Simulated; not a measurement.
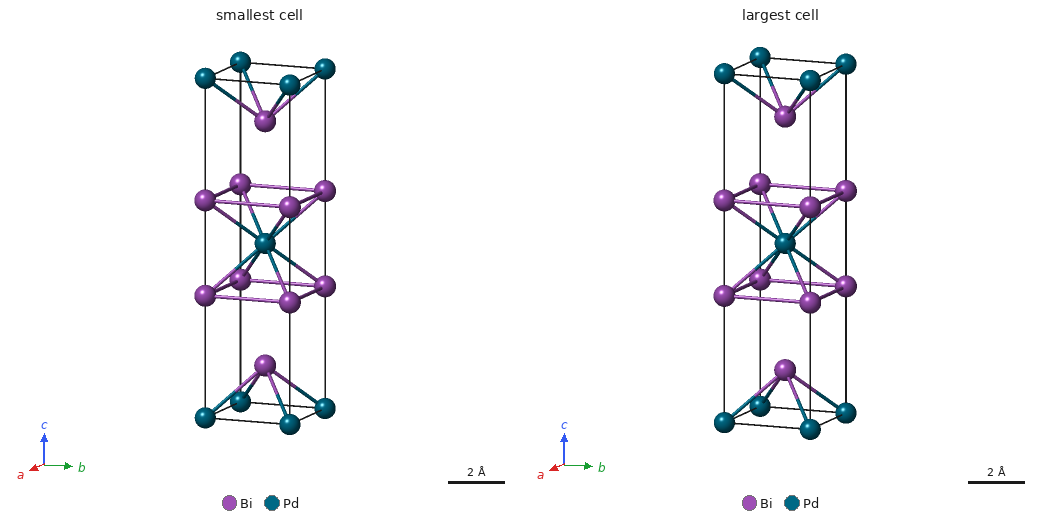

Bi₂Pd, space group I4/mmm (No. 139), relaxed (cell and atoms, zero pressure) with four choices of dispersion term on top of PBEsol; the smallest and the largest of the relaxed conventional cells are drawn to one scale (sticks follow a distance rule). The start was a structure as deposited in the Crystallography Open Database.

Alike in all runs: unnamed code; functional PBEsol; potentials built-in PAW; cutoff 420 eV; k mesh 11 × 11 × 11 on the run's cell of 3 atoms; occupations fermi-dirac, width 0.05 eV; no spin polarisation; no spin-orbit coupling. All runs are metallic.

| level | volume (Å³/atom) | a (Å) | c (Å) |
| --- | --- | --- | --- |
| none | 24.11 | 3.357 | 12.835 |
| D3(BJ) | ? | ? | ? |
| D4 | 23.39 | 3.333 | 12.634 |
| D3(BJ)-ATM | 22.97 | 3.316 | 12.531 |

What does D3(BJ) give?

Volume 22.79 Å³/atom; a 3.309 Å; c 12.490 Å. That is the smallest volume of all.

Order the levels by the relaxed volume, smallest first.

D3(BJ) (22.79 Å³/atom), D3(BJ)-ATM (22.97 Å³/atom), D4 (23.39 Å³/atom), none (24.11 Å³/atom). Rows within a few tenths of a per cent can't be told apart.

Caveat: the plane-wave basis is chosen anew once the cell has moved, so the energies of steps on either side of that aren't comparable; pairwise dispersion terms can overbind metals strongly; spin-orbit coupling is left out, which matters for Bi, in volumes and forces too.

Time and hardware: 4 timed runs behind this (inputs of 3 atoms) took 32 to 66 s of wall time each, on 2 threads of Arm Neoverse V2. Among them: PBEsol cell relaxation, 32 s; PBEsol+D4 cell relaxation, 47 s; PBEsol+D3(BJ) cell relaxation, 51 s. Each time covers all that its run computed. The hosts were shared with other jobs. The program was a development build.
